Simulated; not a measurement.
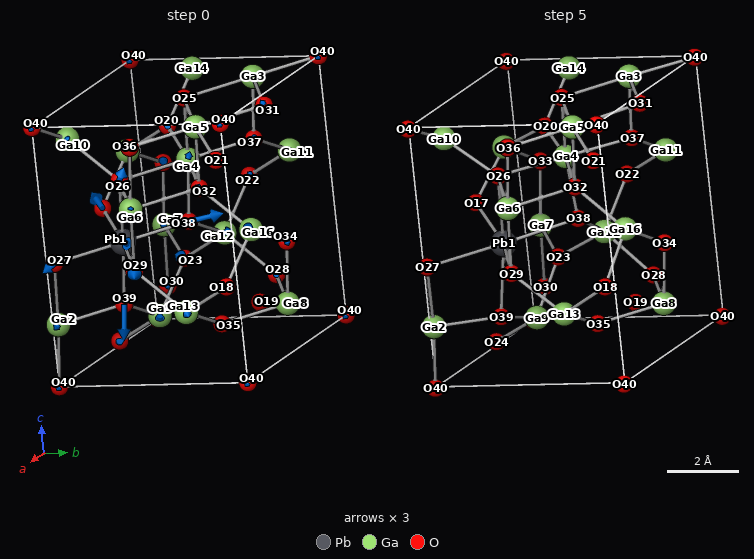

The structure of a defect cell of composition Ga$_{15}$PbO$_{24}$ before (left) and after (right) a relaxation, at one scale. The blue arrows give the displacements, 3 times their true length.

The picture is a ball-and-stick view of the cell of the calculation (origin shifted), seen slightly off an axis.

Level of theory: DFT PBEsol, scalar-relativistic, plane waves, PAW. Set-up: plane-wave cutoff 420 eV; k-point mesh 2 × 2 × 2; occupations gaussian; smearing width 0.02 eV; mesh shifted by (0.5, 0.5, 0.5); collinear spin; atoms relaxed in a fixed cell; force threshold 0.03 eV/Å; at most 40 steps.

Describe what moved and what it gained.

Answer. The largest moves, 0.36 Å, are those of O atoms. Largest moves by element: O 0.36 Å, Pb 0.16 Å, Ga 0.15 Å. The lattice vectors keep their values. Among the contacts that change: O–Pb 2.017 → 2.298 Å, O–Pb 1.947 → 2.205 Å, O–Pb 2.076 → 2.333 Å, O–Pb 1.943 → 2.180 Å. Bond angles that change, for instance: Pb–O–Ga 121.6° → 106.5°, O–Ga–O 80.9° → 91.4°, O–Ga–O 103.0° → 93.0°. The energy falls by 2.543 eV per cell of the calculation in 4 accepted moves (5 points after the start). Largest force component: 4.1 eV/Å at the start, 0.012 eV/Å at the end. 1 step only repeated the SCF at the same geometry. The program noted that the starting moments weren't kept. The run took 120 s on 8 threads of Arm Neoverse V2 (shared host), peak memory 3.5 GiB.

Limits of the set-up: the k-point mesh may be coarse for a cell with partly filled bands; the periodic images lie only 7.5 Å apart, so the values are limited by the cell's size.
